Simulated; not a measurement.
**Single-point calculation, with input and output: GaSn15O32 (part 1 of 2)**

System: GaSn15O32 (defect cell, 48 atoms in the cell).
Method: DFT PBE, scalar-relativistic, plane waves, PAW, spin-polarised.

The structure derives from a Materials Project entry.

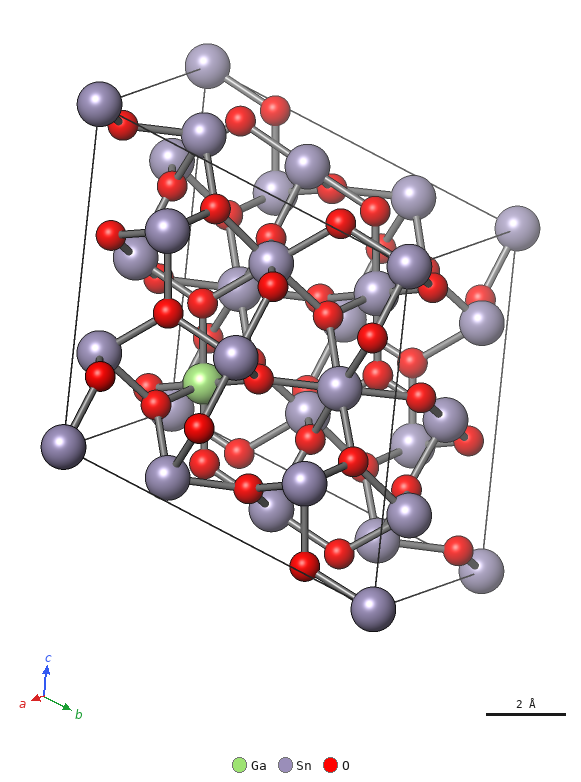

The structure (ball-and-stick view of the cell of the calculation, seen slightly off an axis). An atom can appear more than once, as a periodic image. Near neighbours in the periodic cell (some may lie outside the picture): Ga has 6 O at 2.06 to 2.07 Å; Sn has 6 O at 2.11 to 2.14 Å; O has 3 Sn at 2.11 to 2.14 Å; O has 1 Ga at 2.06 to 2.07 Å and 2 Sn at 2.11 Å.

### Results in brief

| quantity | value |
| --- | --- |
| outcome | converged |
| electrons treated | 415 |
| free energy | −112295.9857 eV |
| Fermi energy | 9.838 eV |
| gap on the k-point mesh | none (metallic) |
| net moment of the cell | 0.98 μB |
| integrated absolute moment | 1.09 μB |
| largest force (length of the vector) | 0.057 eV/Å |
| hardware | 4 threads of Arm Neoverse V2, 24 GiB of memory available, shared host |
| wall time | 4.1 min (CPU time 16 min) |
| peak memory | 3.8 GiB |

Notes on the run: no lower state was ruled out.

### Input
```yaml
crystal:
  lattice:
    - [-5.175256, 5.175256, 5.175256]
    - [5.175256, -5.175256, 5.175256]
    - [5.175256, 5.175256, -5.175256]
  atoms:
    - { symbol: Ga, position: [0.499978177, 0.2494149046, 0.249045015] }
    - { symbol: Sn, position: [-0.0003423509, 0.7499145295, 0.2493178139] }
    - { symbol: Sn, position: [-0.0003483101, 0.2494500965, 0.7496050109] }
    - { symbol: Sn, position: [0.4994451824, 0.7495915152, 0.7492426036] }
    - { symbol: Sn, position: [0.7467939345, 0.2490014343, 0.0012078446] }
    - { symbol: Sn, position: [0.2493494462, 0.7522131748, 0.0014399212] }
    - { symbol: Sn, position: [0.2528716025, 0.2504498868, 0.4977261966] }
    - { symbol: Sn, position: [0.7499851787, 0.7472507904, 0.4974968774] }
    - { symbol: Sn, position: [0.7476365777, -9.8855e-05, 0.2473647506] }
    - { symbol: Sn, position: [0.2517433524, 0.4995846832, 0.2523465593] }
    - { symbol: Sn, position: [0.2515229512, 0.0026000853, 0.7545327897] }
    - { symbol: Sn, position: [0.7479264189, 0.4970822431, 0.7443593266] }
    - { symbol: Sn, position: [0.0051364107, 0.0025957293, 0.0032843531] }
    - { symbol: Sn, position: [0.4978463017, 0.4971482666, -0.0009279894] }
    - { symbol: Sn, position: [0.5019250072, 0.0021826332, 0.4995585871] }
    - { symbol: Sn, position: [-0.0056592272, 0.497621282, 0.496529532] }
    - { symbol: O, position: [0.0006457523, 0.0906736567, 0.2504066588], spin: 0.01 }
    - { symbol: O, position: [0.4994766738, 0.5942829045, 0.2492857149], spin: 0.04 }
    - { symbol: O, position: [0.4990915637, 0.0900619041, 0.7497318741], spin: 0.01 }
    - { symbol: O, position: [-0.0006597832, 0.5899928231, 0.7484234649], spin: 0.01 }
    - { symbol: O, position: [0.0904849364, 0.2511072591, 0.0003361285], spin: 0.03 }
    - { symbol: O, position: [0.589805564, 0.7480623877, -0.0018376114], spin: 0.01 }
    - { symbol: O, position: [0.5863559216, 0.2485184695, 0.4927531736], spin: 0.07 }
    - { symbol: O, position: [0.0868599394, 0.7505727474, 0.5005170085], spin: 0.02 }
    - { symbol: O, position: [0.2565522987, 0.0053514662, 0.0920812624], spin: 0.07 }
    - { symbol: O, position: [0.7499352209, 0.5005995599, 0.0888459014], spin: 0.03 }
    - { symbol: O, position: [0.7507707997, -0.0010076463, 0.5905183884], spin: 0.01 }
    - { symbol: O, position: [0.2479585388, 0.4990053936, 0.5861202053], spin: 0.02 }
    - { symbol: O, position: [0.6561501899, 0.1610202065, 0.1620470375], spin: 0.07 }
    - { symbol: O, position: [0.1589188729, 0.6581668939, 0.1598095821], spin: 0.01 }
    - { symbol: O, position: [0.1629369398, 0.1626864442, 0.6618101441], spin: 0.02 }
    - { symbol: O, position: [0.6586780753, 0.6595582262, 0.6582310119], spin: 0.03 }
    - { symbol: O, position: [0.3429215267, 0.3369028744, 0.3360115071], spin: 0.07 }
    - { symbol: O, position: [0.8402627258, 0.8409607844, 0.3389681202], spin: 0.01 }
    - { symbol: O, position: [0.8369197085, 0.3372610384, 0.8375933917], spin: 0.02 }
    - { symbol: O, position: [0.3393312574, 0.8388437865, 0.8390579003], spin: 0.03 }
    - { symbol: O, position: [0.2500077759, -0.000841421, 0.4090173403], spin: 0.03 }
    - { symbol: O, position: [0.7425458468, 0.4937884234, 0.4050799725], spin: 0.07 }
    - { symbol: O, position: [0.7507810088, 4.27332e-05, 0.9122750649], spin: 0.02 }
    - { symbol: O, position: [0.2487188823, 0.5004430043, 0.9084314097], spin: 0.01 }
    - { symbol: O, position: [0.4141854066, 0.2511321606, 0.006108877], spin: 0.07 }
    - { symbol: O, position: [0.9123942031, 0.7493822457, -0.001798488], spin: 0.02 }
    - { symbol: O, position: [0.9080845092, 0.2487819823, 0.4993551685], spin: 0.03 }
    - { symbol: O, position: [0.4094735035, 0.7515290633, 0.5006541801], spin: 0.01 }
    - { symbol: O, position: [-0.0014022255, 0.4094481847, 0.249158299], spin: 0.01 }
    - { symbol: O, position: [0.4997522897, 0.9046031759, 0.2493804615], spin: 0.04 }
    - { symbol: O, position: [0.5003176702, 0.4097896349, 0.7486104982], spin: 0.01 }
    - { symbol: O, position: [9.96302e-05, 0.9109086293, 0.7509088526], spin: 0.01 }
magnetization:
  spin_polarized: true
basis:
  ecutwfc: 420
  fft_grid_basis: typed
kpoints:
  mp_grid: { grid: [2, 2, 2] }
hamiltonian:
  xc: pbe
  pseudopotentials: { kind: paw }
scf:
  occupations: { method: gaussian, width: 0.05 }
  n_extra_bands: 18
output:
  forces: true
  stress: false
  eigenvalues: true
  bader: false
  write_density: false
  volumetric_format: npy
  populations: true
  band_densities:
    - { e_range: [-0.25, 0.25] }
    - { e_range: [-1.2, 0.0] }
    - { e_range: [0.0, 1.2] }
  dos:
    e_range: [-30, 8]
    de: 0.02
    method: { smearing: { sigma: 0.03, scheme: gaussian } }
    projected: { site_lists: { Ga: [Ga], O: [O], Sn: [Sn] } }
checkpoint:
  read: start.run
  write: ck
  compress: false
  write_wavefunctions: false
  write_every: 100000
```

Launched with:
```bash
dft run input.yaml --threads 4 --pin off --max-ram 10240MiB --backend cpu --events-out ev --progress --plain --runs-dir out
```

### Output
```
Warning: the band count 226 (scf.n_extra_bands) hosts the net moment |M| = 0.9200 μB (N_el = 415) but caps the reachable moment at 2·n_bands − N_el = 37.0000 μB, below the 256 bands that the automatic rule leaves for it — a moment growing past the seed, or the majority channel's smearing tail, pins there with fewer empty majority states than that count leaves; raise or omit scf.n_extra_bands unless the cap is intended
Warning: checkpoint.read: spin seed differs: saved 393fe09d0f47…, current eeac6ac7e989…; the loaded state replaces the seed-built initial guess (but the starting_ns of a DFT+U solve that opens without the state's occupation matrices), so the run may converge into the producing seed's basin, or, where the symmetry group that follows from this deck's starting moments and starting_ns does not hold the saved magnetisation, lose that magnetisation at its first build. Where atoms have moved since the state was saved, this difference can also decide whether moments are moved with them. A self-consistent run of this deck without the state starts from its starting moments and, under a DFT+U term, its starting_ns
scf.n_extra_bands = 18 over 208 filled bands (N_el = 415.0): the run solves 226 bands
Engine: dft, aarch64-unknown-linux-gnu
Pseudopotentials: kind: paw
Pseudopotential: Ga, paw, valence charge 13, recommended cutoff 420 eV (normal), Ga.paw
Pseudopotential: Sn, paw, valence charge 14, recommended cutoff 420 eV (normal), Sn.paw
Pseudopotential: O, paw, valence charge 6, recommended cutoff 420 eV (normal), O.paw
Functional definition: PBE
  parameter kappa = 0.804
  parameter beta = 0.06672455060314922
  exchange = pbe_x(kappa = kappa, mu = beta*pi^2/3)
  correlation = pbe_c(beta = beta)
Crystal: 48 atoms, lattice volume = 554.441 Å³
Basis set: ecut = 420 eV, 10833 PW (Γ), exchange–correlation on 120×120×120 points (8 copies of the dense FFT grid, shifted against one another)
Bands: 226, of which v1, the nominal top of the filled ones, is band 208 counted from 1 (207 counted from 0)
Symmetry: 1 space group operations
Space group: P1 (ITA 1), of the structure as read, at distance tolerance 8.2e-5 Å
Magnetic group: BNS 1.1 (UNI 1), of the structure as read, at distance tolerance 8.2e-5 Å
k-points: 8
Non-local potential: Ga, projectors of the file, l = 0: 2, l = 1: 2, l = 2: 3, l = 3: 1
Non-local potential: Sn, projectors of the file, l = 0: 2, l = 1: 2, l = 2: 2, l = 3: 2
Non-local potential: O, projectors of the file, l = 0: 2, l = 1: 2, l = 2: 1
PAW form: soft (Blöchl's): semilocal exchange-correlation on the pseudo side does not see the compensation charge
PAW one-centre angular grid: Ga, 590 points (default); XC on 64 Gauss nodes
PAW one-centre angular grid: Sn, 590 points (default); XC on 64 Gauss nodes
PAW one-centre angular grid: O, 110 points (default); XC on 64 Gauss nodes
Initial density: read from a saved state, or passed on in memory by an earlier SCF of this step, an earlier step, the calling program or the single point that the run made first
Stability of the state it starts from, as read at its close in the collinear treatment: not read negative (Ritz values of 1 − χ₀K, real part plus size of imaginary part, from 0.62 to 0.67, by its mixing steps under no symmetry); its run was given moments
Starting moments: Σ|m| = 0.92 μB on 32 of 48 sites; this step starts from the density that it was given
Initial wavefunctions: pseudopotential atomic-orbital guess
Functional: x = pbe(κ = 0.804, μ = 0.2195149727645171), c = pbe(β = 0.06672455060314922)
iter 1 solved again at ethr=2.01e-7 eV; its pass at ethr=3.10e-3 eV (dr2=8.35e-4 eV) is discarded
SCF iter   1: F=—  HF=-112295.986616 eV  |F-HF|=—  |Δ(HF+E_count)|=         —  Δρ=8.00e-7 (↑8.00e-7 ↓7.33e-7)  dr2=1.38e-8  dr2_m=1.38e-10  M=0.979 μB ∫|m|=1.090 μB  β_m=0.30  ethr=2.01e-7  ⟨swp⟩=3.6  Hψ=23973  notcnv=0
eigensolver tolerance schedule: the retry pair's looser diagonalisation over-reported the residual by 60609.78 of it (diagonalisation noise at an unbounded share of the residual, at the tolerance the schedule requests for it); recorded, not acted on — ethr = c·dr2/N_el stays at c = 1.0e-1
preconditioner: auto → Kerker (q_TF=auto, 2.600 Å⁻¹)  [metal: Δε(μ)=0.003 eV  Ē_g=16.094 eV  σ=0.050 eV  W_gap=0.03  n_scr=176 (ndim 8)  ℏωp=32.1 eV  f_vac=0.000  D(μ)=21.41/eV (n_scr^D=176)]
spin=Collinear: Kerker preconditioning applied to the charge; magnetization (m = ρ↑ − ρ↓) channel mixes plain (no charge-response kernel on spin).
SCF iter   2: F=—  HF=-112295.985718 eV  |F-HF|=—  |Δ(HF+E_count)|=   8.99e-4  Δρ=4.07e-7 (↑3.44e-7 ↓4.07e-7)  dr2=2.75e-9  dr2_m=6.12e-11  M=0.979 μB ∫|m|=1.090 μB  β_m=0.26  ethr=3.32e-12  ⟨swp⟩=8.0  Hψ=16926  notcnv=0
SCF iter   3: F=-112295.985718 eV  HF=-112295.985718 eV  |F-HF|=9.60e-10  |Δ(HF+E_count)|=  3.78e-10  Δρ=2.79e-7 (↑2.35e-7 ↓2.79e-7)  dr2=1.37e-9  dr2_m=4.12e-11  M=0.979 μB ∫|m|=1.090 μB  ethr=1.00e-12  ⟨swp⟩=1.0  Hψ=7299  notcnv=0
SCF 1 converged in 3 iterations: F = -112295.985718 eV  dr2 = 1.37e-9
  greatest PAW one-centre occupation: 0.997 electrons in one spin orbital (limit 2), on the Ga atom at site 0 (counted from 0), in its partial waves of l = 2
NSCF: frozen V_eff on 8 k-points
SCF converged after 3 iterations
Magnetization: 0.9786 μB (207.9893 up, 207.0107 down)
Absolute magnetization: 1.0875 μB (∫|ρ↑−ρ↓|, with the PAW one-centre terms)
Spin contamination: 0.0019 ħ² per cell (⟨S²⟩ above its minimum at these occupations)
Per-site moments (μB) at R_I (Å): [(-0.0018634830677465132, 0.8490984157691789), (-0.00043873020489215486, 0.8701197465942312), (-0.0004551908264384223, 0.8708111528836301), (-0.00046094969785042685, 0.8704740303274702), (-0.0006819171155162053, 0.8706043201744311), (-0.0006734558990267229, 0.8701509214570334), (-0.0006838820120676383, 0.869038047507924), (-0.0006692363114460913, 0.8707056604430512), (-0.0006676648965786714, 0.8690861292907602), (-0.0006999891371496726, 0.8703654118449876), (-0.0006718847922765335, 0.8705895488090125), (-0.0006937572558397203, 0.8699291188155117), (-0.0006702083926531311, 0.8698344417658216), (-0.0006795252071222735, 0.8702881278013329), (-0.0006889109352597181, 0.8698097783582831), (-0.0006708493640085937, 0.8699019022993556), (0.012761388424049072, 0.8698344417658216), (0.04208837760431064, 0.8703654118449876), (0.01273443131368157, 0.8706043201744311), (0.012073541114868594, 0.8699019022993556), (0.030475221186759383, 0.8715527978291578), (0.012027373642564154, 0.8709270914035521), (0.07476250358765367, 0.85139615382495), (0.018006546693023467, 0.8746436478133892), (0.06704349562749616, 0.8499672782771467), (0.02965390222506538, 0.8701197465942312), (0.012195252837660651, 0.8708111528836301), (0.018829495606583223, 0.8752828915706803), (0.06917558789192163, 0.8504905314073338), (0.01240543300028835, 0.8715871456051971), (0.01702110803213339, 0.8736096215490882), (0.031150314171413136, 0.8710926541917468), (0.07431192980834307, 0.8518700389949945), (0.011739884975051398, 0.8710363916752522), (0.018453264702034948, 0.8738761992124027), (0.03185676637882028, 0.8706126431260601), (0.029307477299149273, 0.8711909835937924), (0.06575751837762256, 0.8490984157691789), (0.01855339224899899, 0.8747844489236266), (0.012829239048665758, 0.8721341965047551), (0.06703833355129385, 0.8501426996867505), (0.01737143052566624, 0.8743483734113408), (0.033392595261474305, 0.8717273990196636), (0.01163336227446198, 0.8704740303274702), (0.013037588661282705, 0.8702765800490952), (0.04015721782611206, 0.8690861292907602), (0.012722713757560043, 0.869038047507924), (0.012801182072809902, 0.8705895488090125)]
Free energy (F): -112295.985718 eV
Harris-Foulkes:  -112295.985718 eV  (|F-HF|=9.60e-10)
Internal energy: -112295.958957 eV  (E = F + TS)
E sigma→0 (E₀):  -112295.972337 eV
Entropy (-TS):   -0.026761 eV (-0.558 meV/atom)
Fermi energy:    9.837945 eV
--- Per-component energies (eV) ---
  E_band       = -669.960682
  E_kinetic    = 8536.201370
  E_local      = -21163.046288  (includes V_loc(G=0)·N_el)
  E_nonlocal   = 1531.587993
  E_hartree    = 11017.664411
  E_xc         = -8112.722756
  E_vxc        = -4455.030521  (∫ρ·V_xc dr)
  E_paw        = -69266.876789  (= ΣΔE_a)
  E_vpaw       = -7155.077874  (= ΣTr[D̂ρ^β])
  E_aug_tail   = 0.077322  (compensation charges beyond the density's cutoff)
  E_ewald      = -34838.844220
  E_smearing   = -0.026761  (= −TS)
  E_closure    = 0.000000  (closes the sum)
  Σ components = -112295.985718   (vs F -112295.985718, Δ=0.00e0)
--- Forces (eV/Å), atoms counted from 1 ---
  atom   1  Ga     0.00724748    -0.00752018     0.00275683
  atom   2  Sn    -0.01492850     0.02736914     0.00386669
  atom   3  Sn     0.01789493     0.00617955     0.02751992
  atom   4  Sn     0.01164769     0.02120240     0.00054604
  atom   5  Sn    -0.01244028     0.00823020    -0.04553958
  atom   6  Sn    -0.00692080    -0.00713955    -0.02872819
  atom   7  Sn     0.02198035    -0.01800162     0.02426110
  atom   8  Sn    -0.02554052     0.01890926     0.01682678
  atom   9  Sn    -0.01304561    -0.03556302     0.04312544
  atom  10  Sn    -0.01885964     0.01649020    -0.01515798
  atom  11  Sn     0.00778535     0.00405098    -0.00041460
  atom  12  Sn    -0.00149146     0.01080388    -0.00695815
  atom  13  Sn    -0.01907517    -0.01560894    -0.00453582
  atom  14  Sn     0.01229555    -0.03831517    -0.03826534
  atom  15  Sn     0.04257497     0.01847296     0.01800231
  atom  16  Sn    -0.03513999    -0.01153554     0.02350548
  atom  17  O     -0.01723362     0.02797635    -0.00589833
  atom  18  O      0.01685581     0.00930543     0.00715900
  atom  19  O     -0.01776214     0.01410290    -0.01773190
  atom  20  O     -0.01706109    -0.00255747    -0.03237108
  atom  21  O     -0.00780298     0.01103026    -0.01004878
  atom  22  O      0.01361986     0.01316682    -0.02833236
  atom  23  O      0.01117994    -0.00143522    -0.00538243
  atom  24  O      0.00288872     0.00299578    -0.00228446
  atom  25  O     -0.00010841    -0.00034774     0.00109441
  atom  26  O      0.01074378    -0.01565360    -0.03620559
  atom  27  O     -0.02380812    -0.02787603    -0.01792348
  atom  28  O     -0.03051032     0.01327916     0.02149567
  atom  29  O      0.02307876     0.00667999     0.02432882
  atom  30  O      0.00141553    -0.00173307     0.02786296
  atom  31  O     -0.01509246    -0.00209054     0.01330890
  atom  32  O     -0.02591749     0.02202769     0.01190626
  atom  33  O      0.01609300    -0.04155117    -0.00865530
  atom  34  O      0.01634600    -0.01624426    -0.00968965
  atom  35  O     -0.01272577    -0.02441978     0.00429913
  atom  36  O      0.02866202     0.02164571    -0.01524066
  atom  37  O      0.00023810     0.00023587     0.00343572
  atom  38  O      0.02726909     0.04578265     0.00107286
  atom  39  O      0.01352950     0.00989507     0.00872723
  atom  40  O      0.01522680     0.00683376     0.00700403
  atom  41  O     -0.01168346    -0.01918300    -0.00513807
  atom  42  O      0.01021014     0.00257105     0.00004848
  atom  43  O     -0.01667771    -0.00033355     0.02013951
  atom  44  O     -0.01855684    -0.00783187     0.01700255
  atom  45  O      0.00116796    -0.02227149     0.00162113
  atom  46  O      0.00997875    -0.00992745    -0.01530336
  atom  47  O      0.02453340     0.00444162     0.01068675
  atom  48  O     -0.00208169    -0.01654023     0.00820203
  max |Σ_I F_I| component: 1.82e-6 eV/Å
--- Band table (eV; the first three rows and the last of 16) ---
```
